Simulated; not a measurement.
```
Yb Eu Al Ge
1.0
    -2.11114    3.65661    6.86704
    -2.11114    3.65661   -6.86704
    -4.22228   -7.31321    0.00000
Yb Eu Al Ge
4 1 7 8
Direct
  0.49821 0.49302 0.99219
  0.00095 0.99323 0.99313
  0.49993 0.50035 0.50535
  0.00484 0.00468 0.50483
  0.47952 0.84812 0.32694
  0.98244 0.34618 0.33139
  0.48680 0.85023 0.83426
  0.98478 0.34848 0.83580
  0.00941 0.64627 0.16528
  0.51854 0.15518 0.16433
  0.01360 0.65041 0.66464
  0.51530 0.15175 0.66631
  0.27649 0.05443 0.33036
  0.78846 0.54321 0.33231
  0.29418 0.03978 0.83212
  0.79252 0.53869 0.83304
  0.18843 0.43005 0.15609
  0.72478 0.96485 0.15394
  0.20341 0.46242 0.66663
  0.71957 0.96618 0.68488
```

No Hubbard U on the f states and no spin–orbit coupling; spin-polarised.

Theory: DFT PBE, scalar-relativistic, plane waves, PAW.

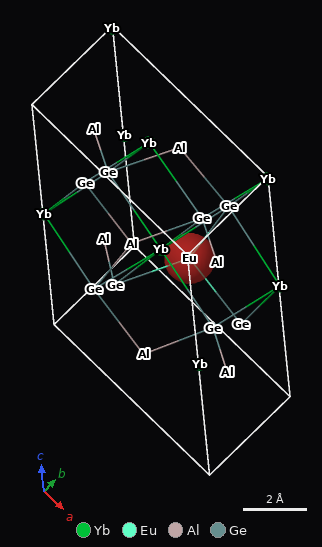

Yb₄EuAl₇Ge₈ (cell with a defect). Isosurface of the spin density at +0.4 e/Å³ (red), seen slightly off an axis. Sticks mark near contacts.

Core electrons are frozen (PAW), and the valence fields are smoothed inside the atomic spheres.

### Describe the spin distribution.

The largest spin moments sit on Eu: +6.5 μB in one cell of 20 atoms: a single local moment. The cell of the calculation (20 atoms) carries 6.9 μB of net spin moment.

Cost: the PBE relaxation behind this (20 atoms in its input) needed 2.9 min of wall time on 8 threads of Intel Xeon 6975P-C (Granite Rapids), with a peak memory of 3.6 GiB. Launch command: `dft run input.yaml --threads 8 --pin off --max-ram 14336MiB --backend cpu --events-out ev --progress --plain --runs-dir out`. The host was shared, and the program was a development build.
